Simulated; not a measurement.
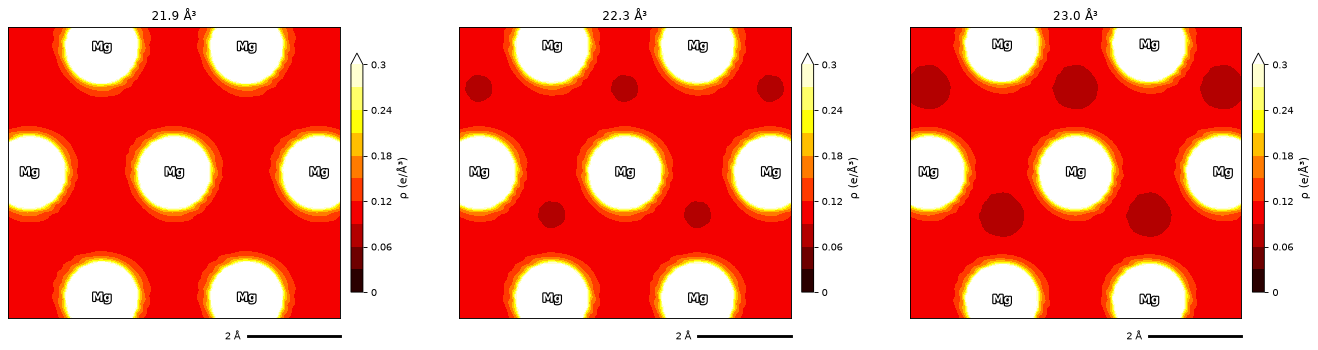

Mg. The valence pseudo-density of cells scaled evenly to different volumes (given per atom above each panel), on the (001) plane of each (indices in the axes of the cell below), at one length scale and on one colour scale.

Method: DFT, PBE, PAW with the program's default frozen-core files, scalar-relativistic.

The largest cell:

```cif
data_structure
_symmetry_space_group_name_H-M 'P 1'
_symmetry_Int_Tables_number 1
_cell_length_a 3.2515
_cell_length_b 3.2515
_cell_length_c 5.2789
_cell_angle_alpha 90.000
_cell_angle_beta 90.000
_cell_angle_gamma 120.000
_cell_volume 48.33
loop_
_atom_site_label
_atom_site_type_symbol
_atom_site_fract_x
_atom_site_fract_y
_atom_site_fract_z
_atom_site_occupancy
Mg1 Mg 0.33333 0.66667 0.25000 1
Mg2 Mg 0.66667 0.33333 0.75000 1
```

| volume (Å³/atom) | Mg–Mg contact in the plane (Å) | ρ at its midpoint (e/Å³) | pressure (GPa) | 
| --- | --- | --- | --- |
| 21.85 | 3.144 | 0.104 | 1.9 | 
| 22.31 | 3.166 | 0.102 | 1.1 | 
| 23.00 | 3.199 | 0.098 | −0.1 | 
| 23.70 | 3.231 | ? | ? | 
| 24.17 | 3.252 | 0.094 | −1.7 | 

What values belong in the row with question marks?

Answer. Over the known rows ln ρ falls by 0.95 per Å of Mg–Mg distance (a least-squares line), which gives 0.096 e/Å³ at 3.231 Å; the calculation gives 0.096 e/Å³. For the pressure, a straight line in volume between the neighbouring rows gives −1.1 GPa; the calculation gives −1.1.

Cost: 5 timed runs behind this (inputs of 2 atoms) took 1.6 s of wall time each, on one thread of Intel Xeon 6975P-C (Granite Rapids). Launch command: `dft run input.yaml --threads 1 --pin off --max-ram 3072MiB --backend cpu --events-out ev --progress --plain --runs-dir out`. The hosts were shared, so the times are rough. The program was a development build.
